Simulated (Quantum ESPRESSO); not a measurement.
# Energy of YCu along an even scaling of the cell

System: YCu (Pm-3m, 2 atoms in the cell).
Method: Kohn-Sham DFT of a periodic cell, PBE, SSSP 1.3 efficiency PBE, no spin polarisation (Quantum ESPRESSO 7.5).

The 7 runs differ only in the geometry, by an even scaling of the cell at fixed fractional positions. The structure derives from a Materials Project entry.

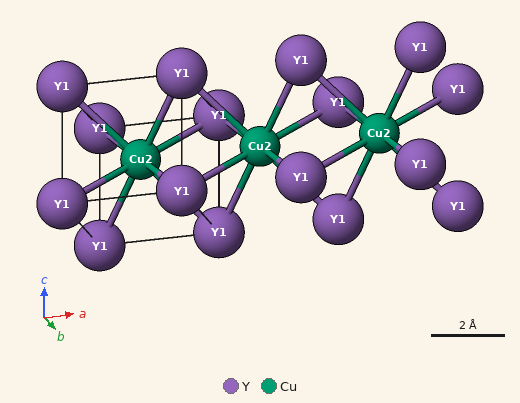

Figure 1. The structure of run 4 (ball-and-stick view of the cell of the calculation, repeated 3 × 1 × 1, seen at an oblique angle; atoms are numbered from 1 in the order of the input).

### The input of run 4
```
&CONTROL
  calculation = 'scf'
  prefix = 'pwscf'
  outdir = './tmp'
  pseudo_dir = './pseudo'
  tprnfor = .true.
  tstress = .true.
  disk_io = 'low'
/
&SYSTEM
  ibrav = 0
  nat = 2
  ntyp = 2
  ecutwfc = 55
  ecutrho = 440
  nbnd = 18
  occupations = 'smearing'
  smearing = 'fd'
  degauss = 0.00367493
/
&ELECTRONS
  conv_thr = 4d-10
  electron_maxstep = 120
  mixing_beta = 0.5
/
ATOMIC_SPECIES
Y     88.9058 Y_pbe_v1.uspp.F.UPF
Cu    63.5460 Cu.paw.z_11.ld1.psl.v1.0.0-low.upf
CELL_PARAMETERS angstrom
   3.4581153900    0.0000000000    0.0000000000
   0.0000000000    3.4581153900    0.0000000000
   0.0000000000    0.0000000000    3.4581153900
ATOMIC_POSITIONS crystal
Y      0.0000000000    0.0000000000    0.0000000000
Cu     0.5000000000    0.5000000000    0.5000000000
K_POINTS automatic
8 8 8 0 0 0
```

### File pp_density.in of run 4
```
&INPUTPP
  prefix = 'pwscf'
  outdir = './tmp'
  filplot = 'density.dat'
  plot_num = 0
/
&PLOT
  nfile = 1
  filepp(1) = 'density.dat'
  iflag = 3
  output_format = 6
  fileout = 'density.cube'
/
```

### File pp_potential.in of run 4
```
&INPUTPP
  prefix = 'pwscf'
  outdir = './tmp'
  filplot = 'potential.dat'
  plot_num = 11
/
&PLOT
  nfile = 1
  filepp(1) = 'potential.dat'
  iflag = 3
  output_format = 6
  fileout = 'potential.cube'
/
```

Command:
```bash
OMP_NUM_THREADS=1 pw.x -in pw.in > pw.out
OMP_NUM_THREADS=1 pp.x -in pp_density.in > pp_density.out
OMP_NUM_THREADS=1 pp.x -in pp_potential.in > pp_potential.out
```

Run 5 has the same physical settings and fractional positions; its lattice vectors (Å) are:
```
   3.481017    0.000000    0.000000
   0.000000    3.481017    0.000000
   0.000000    0.000000    3.481017
```

### Results, with one run withheld

| run | volume per atom (Å³) | free energy per atom, from the lowest run given (meV) | pressure (GPa) |
| --- | --- | --- | --- |
| 1 | 19.436 | 29.99 | 6.47 |
| 2 | 19.850 | 15.40 | 4.53 |
| 3 | 20.264 | 5.56 | 2.78 |
| 4 | 20.677 | 0.00 | 1.21 |
| 5 | 21.091 | ? | ? |
| 6 | 21.504 | 0.16 | −1.49 |
| 7 | 21.918 | 5.21 | −2.67 |

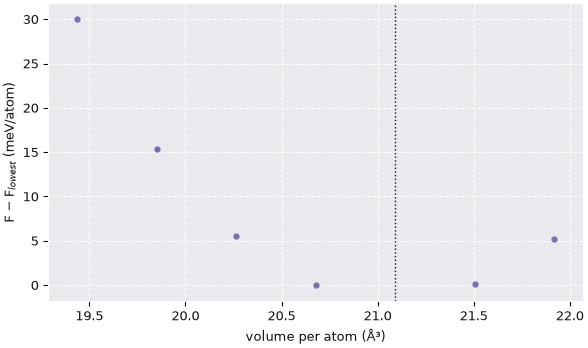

Figure 2. Free energy per atom of the runs given; the dotted line marks run 5.

Fit the runs given and predict run 5.

A cubic polynomial in V^(−2/3) (the Birch–Murnaghan form), fitted to the 6 runs given, misses them by at most 0.01 meV per atom. With x = V^(−2/3) − 0.13317 Å⁻², it reads F = 0.97178 + 2524.7 x + 6.0002e+05 x² − 1.5363e+05 x³ (meV per atom). At run 5 it gives −1.68 meV per atom, and the run itself gives −1.68. The slope of the fit gives a pressure −dF/dV of −0.05 GPa there, and the run prints −0.19 GPa. The two needn't agree exactly: the fit is approximate, and the printed stress carries an error of its own. The fit has its minimum at 21.074 Å³ per atom, where V d²F/dV² gives 69.8 GPa: the bulk modulus at this level, since symmetry fixes the shape and the positions.

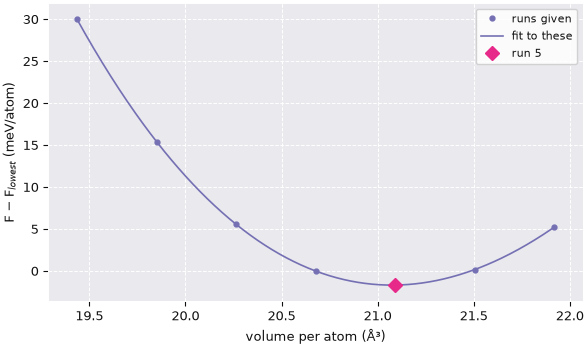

Figure 3. The fit and the withheld run.

### Some lines of the output (run 5)
```
[...]
     total energy              =    -300.58738586 Ry
     total energy              =    -300.59810889 Ry
     total energy              =    -300.63265900 Ry
     total energy              =    -300.63270624 Ry
     total energy              =    -300.63284244 Ry
     total energy              =    -300.63294340 Ry
     total energy              =    -300.63294493 Ry
     total energy              =    -300.63294509 Ry
     total energy              =    -300.63294512 Ry
     the Fermi energy is    11.2574 ev
!    total energy              =    -300.63294512 Ry
     The total energy is F=E-TS. E is the sum of the following terms:
     Computing stress (Cartesian axis) and pressure
          total   stress  (Ry/bohr**3)                   (kbar)     P=       -1.93
```

Notes on the run: negative rho.

Cost: 7 timed runs behind this (PBE single point; inputs of 2 atoms) took 20 to 24 s of wall time each (median 21 s), on one thread of Arm Neoverse V2. The hosts were shared with other jobs.
